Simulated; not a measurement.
# Mending a single-point calculation on Ti₂O₃

System: Ti₂O₃ (20 atoms in the cell).
Method of run 1: DFT, PBEsol, plane waves, PAW.

The structure derives from a Materials Project entry. Text and figures count atoms from 1; the logs count them from 0 in places.

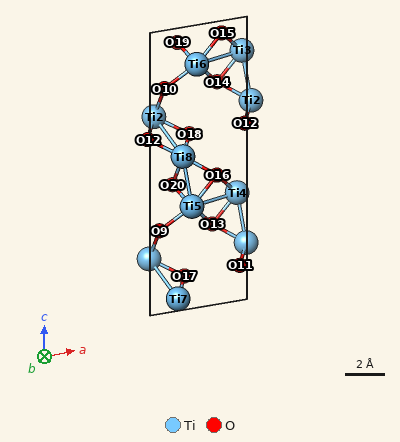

The structure (ball-and-stick view of the cell of the calculation, along the b axis; atoms are numbered from 1 in the order of the input). An atom can appear more than once, as a periodic image.

## The input, run 1
```yaml
crystal:
  lattice:
    - [-5.0606448874, 0.0, 0.0074576469]
    - [0.0, -2.9532442752, 0.0]
    - [-2.4052593544, 0.0, 14.3372251876]
  atoms:
    - { symbol: Ti, position: [-0.0096377594, 0.75, 0.2011050564] }
    - { symbol: Ti, position: [0.0403622406, 0.75, 0.7011050564] }
    - { symbol: Ti, position: [-0.0522941626, 0.75, 0.8829829503] }
    - { symbol: Ti, position: [-0.1022941626, 0.75, 0.3829829503] }
    - { symbol: Ti, position: [0.4326941626, 0.25, 0.3610170497] }
    - { symbol: Ti, position: [-0.5173058374, 0.25, 0.8610170497] }
    - { symbol: Ti, position: [0.2900377594, 0.25, 0.0428949436] }
    - { symbol: Ti, position: [0.3400377594, 0.25, 0.5428949436] }
    - { symbol: O, position: [0.0986385852, 0.25, 0.2942833664] }
    - { symbol: O, position: [0.1486385852, 0.25, 0.7942833664] }
    - { symbol: O, position: [-0.0741596164, 0.25, 0.1240831033] }
    - { symbol: O, position: [-0.0241596164, 0.25, 0.6240831033] }
    - { symbol: O, position: [0.6420032117, 0.75, 0.286938514] }
    - { symbol: O, position: [-0.3079967883, 0.75, 0.786938514] }
    - { symbol: O, position: [-0.2616032117, 0.25, 0.957061486] }
    - { symbol: O, position: [-0.3116032117, 0.25, 0.457061486] }
    - { symbol: O, position: [0.3545596164, 0.75, 0.1199168967] }
    - { symbol: O, position: [0.4045596164, 0.75, 0.6199168967] }
    - { symbol: O, position: [-0.7182385852, 0.75, 0.9497166336] }
    - { symbol: O, position: [0.2317614148, 0.75, 0.4497166336] }
basis:
  ecutwfc: "30 meV"
kpoints:
  mp_grid: { grid: [7, 11, 3] }
hamiltonian:
  xc: pbesol
scf:
  occupations: { method: gaussian, width: 0.03 }
  max_iter: 80
output:
  forces: true
  eigenvalues: true
  stress: true
```

Launched with:
```bash
dft run input.yaml --threads 2 --pin off --max-ram 5120MiB --backend cpu --events-out ev --progress --plain --runs-dir out
```

Hardware: 2 threads of AMD EPYC (Zen 5), 32 GiB of memory available, shared host.

## Output (run 1)
```
Error: inconsistent input (basis.ecutwfc, kpoints): the smallest per-k basis holds n_pw = 0 plane waves (k-point 1, counted from 0 among those solved) but the deck needs at least 85 band(s) per channel, and no run solves more bands than the smallest per-k basis has plane waves; raise basis.ecutwfc until the smallest per-k basis, which caps the automatic band count, holds at least 85 plane waves
```

Question: Diagnose this run and give a change of the input that cures it.

Answer: This input holds a deliberate fault: a cutoff in the wrong unit (`basis.ecutwfc`). The program refused the input: “inconsistent input (basis.ecutwfc, kpoints): the smallest per-k basis holds n_pw = 0 plane waves (k-point 1, counted from 0 among those solved) but the deck needs at least 85 band(s) per channel, and no run solves more bands than the smallest per-k basis has plane waves …”

A run of the same system that converges differs from this input as follows (lines with − go, lines with + come):
```diff
-  ecutwfc: "30 meV"
+  ecutwfc: 420
-  max_iter: 80
```

## Output, shortened to warnings, some set-up lines, iterations and results (run 2)
```
Basis set: ecut = 420 eV, 4163 PW (Γ), exchange–correlation on 72×40×200 points (8 copies of the dense FFT grid, shifted against one another)
Symmetry: 2 space group operations
k-points: 66 of 231 (time reversal used)
Initial density: superposition of atomic densities (neutral atoms: chi_scale 0, normalization atom), corrected by the library's trained network
[...]
SCF iter   1: F=—  HF=-26548.254101 eV  |F-HF|=—  |Δ(HF+E_count)|=         —  Δρ=2.01e-2  dr2=9.90e-1  ethr=1.77e-3  ⟨swp⟩=5.1  Hψ=25673  notcnv=0  defer=75
SCF iter   2: F=—  HF=-26548.549342 eV  |F-HF|=—  |Δ(HF+E_count)|=   2.95e-1  Δρ=3.40e-2  dr2=3.21e0  ethr=5.89e-4  ⟨swp⟩=2.7  Hψ=11901  notcnv=0  defer=859  recentre
SCF iter   3: F=—  HF=-26548.095413 eV  |F-HF|=—  |Δ(HF+E_count)|=   4.54e-1  Δρ=5.34e-3  dr2=8.94e-2  ethr=5.89e-4  ⟨swp⟩=3.7  Hψ=10284  notcnv=0  defer=854
SCF iter   4: F=—  HF=-26548.084596 eV  |F-HF|=—  |Δ(HF+E_count)|=   1.08e-2  Δρ=1.53e-3  dr2=5.91e-3  ethr=5.32e-5  ⟨swp⟩=2.0  Hψ=9103  notcnv=0  defer=857
SCF iter   5: F=—  HF=-26548.083982 eV  |F-HF|=—  |Δ(HF+E_count)|=   6.14e-4  Δρ=7.23e-4  dr2=1.33e-3  ethr=3.52e-6  ⟨swp⟩=2.0  Hψ=9372  notcnv=0  defer=857
SCF iter   6: F=—  HF=-26548.083846 eV  |F-HF|=—  |Δ(HF+E_count)|=   1.36e-4  Δρ=1.94e-4  dr2=8.20e-5  ethr=7.94e-7  ⟨swp⟩=2.0  Hψ=8979  notcnv=0  defer=857
SCF iter   7: F=—  HF=-26548.083815 eV  |F-HF|=—  |Δ(HF+E_count)|=   3.12e-5  Δρ=1.29e-4  dr2=6.46e-5  ethr=4.88e-8  ⟨swp⟩=2.0  Hψ=8755  notcnv=0  defer=857
SCF iter   8: F=—  HF=-26548.083813 eV  |F-HF|=—  |Δ(HF+E_count)|=   1.91e-6  Δρ=5.31e-5  dr2=8.25e-6  ethr=3.84e-8  ⟨swp⟩=2.0  Hψ=7280  notcnv=0  defer=857
SCF iter   9: F=—  HF=-26548.083813 eV  |F-HF|=—  |Δ(HF+E_count)|=   3.71e-7  Δρ=2.37e-5  dr2=1.29e-6  ethr=4.91e-9  ⟨swp⟩=2.0  Hψ=8180  notcnv=0  defer=857
SCF iter  10: F=—  HF=-26548.083814 eV  |F-HF|=—  |Δ(HF+E_count)|=   2.65e-7  Δρ=1.20e-5  dr2=3.20e-7  ethr=7.71e-10  ⟨swp⟩=2.0  Hψ=8573  notcnv=0  defer=857
SCF iter  11: F=-26548.083814 eV  HF=-26548.083814 eV  |F-HF|=4.89e-8  |Δ(HF+E_count)|=   4.87e-8  Δρ=4.62e-6  dr2=6.62e-8  ethr=5.95e-11  ⟨swp⟩=12.5  Hψ=28969  notcnv=0
SCF 1 converged in 11 iterations: F = -26548.083814 eV  dr2 = 6.62e-8
SCF converged after 11 iterations
Free energy (F): -26548.083814 eV
Harris-Foulkes:  -26548.083814 eV  (|F-HF|=4.89e-8)
Internal energy: -26548.082000 eV  (E = F + TS)
E sigma→0 (E₀):  -26548.082907 eV
Entropy (-TS):   -0.001814 eV (-0.091 meV/atom)
Fermi energy:    12.626997 eV
--- Per-component energies (eV) ---
  E_band       = -1372.556821
  E_kinetic    = 4299.061047
  E_local      = -12139.088628  (includes V_loc(G=0)·N_el)
  E_nonlocal   = 640.455683
  E_hartree    = 4859.792493
  E_xc         = -1659.123377
  E_vxc        = -2109.410501  (∫ρ·V_xc dr)
  E_paw        = -10003.078556  (= ΣΔE_a)
  E_vpaw       = -1783.187389  (= ΣTr[D̂ρ^β])
  E_aug_tail   = 0.030144  (compensation charges beyond the density's cutoff)
  E_ewald      = -12547.669335
  E_core_change = 1.538529  (= ΣΔE_core)
  E_smearing   = -0.001814  (= −TS)
  E_closure    = -0.000000  (closes the sum)
  Σ components = -26548.083814   (vs F -26548.083814, Δ=0.00e0)
--- Forces (eV/Å), atoms counted from 1 ---
  atom   1  Ti    -0.11668104     0.00000000     0.07627348
  atom   2  Ti     0.00153518     0.00000000    -0.03864520
  atom   3  Ti     0.37503903     0.00000000     0.39641419
  atom   4  Ti    -0.00682330     0.00000000     0.01112581
  atom   5  Ti     0.01342586     0.00000000    -0.00736728
  atom   6  Ti    -0.05965746     0.00000000     0.17990896
  atom   7  Ti    -1.02575097     0.00000000     0.88291133
  atom   8  Ti     0.02351603     0.00000000     0.01383707
  atom   9  O      0.01123708     0.00000000     0.00066325
  atom  10  O     -0.04655640     0.00000000    -0.09325536
  atom  11  O     -0.27893606     0.00000000    -0.42422547
  atom  12  O     -0.01035115     0.00000000    -0.08205059
  atom  13  O     -0.02388111     0.00000000    -0.01415412
  atom  14  O     -0.10003682     0.00000000     0.06283391
  atom  15  O      0.90676893     0.00000000    -0.49431795
  atom  16  O      0.00415114     0.00000000    -0.01036954
  atom  17  O     -0.15499684     0.00000000     0.50490433
  atom  18  O     -0.00061741     0.00000000     0.03701965
  atom  19  O      0.49861326     0.00000000    -1.00290700
  atom  20  O     -0.01000716     0.00000000     0.00136798
  max |Σ_I F_I| component: 3.25e-5 eV/Å
--- Stress (GPa, compression-positive) ---
       -1.806689       0.000000      -2.141426
        0.000000       0.751119       0.000000
       -2.141427       0.000000       1.075817
  P = ⅓ Tr σ = 0.0067 GPa (0.067 kbar)
```

## The two runs side by side

| quantity | run 1 | run 2 |
| --- | --- | --- |
| outcome | refused | converged |
| free energy per atom (eV) | – | −1327.4042 |
| gap on the mesh (eV) | – | 0.00 |
| pressure (GPa) | – | 0.01 |
| volume per atom (Å³) | – | 10.71 |
| largest force (eV/Å) | – | 1.353 |
| SCF iterations | – | 11 |
| irreducible k-points | – | 66 |
| plane waves at Γ | – | 4163 |
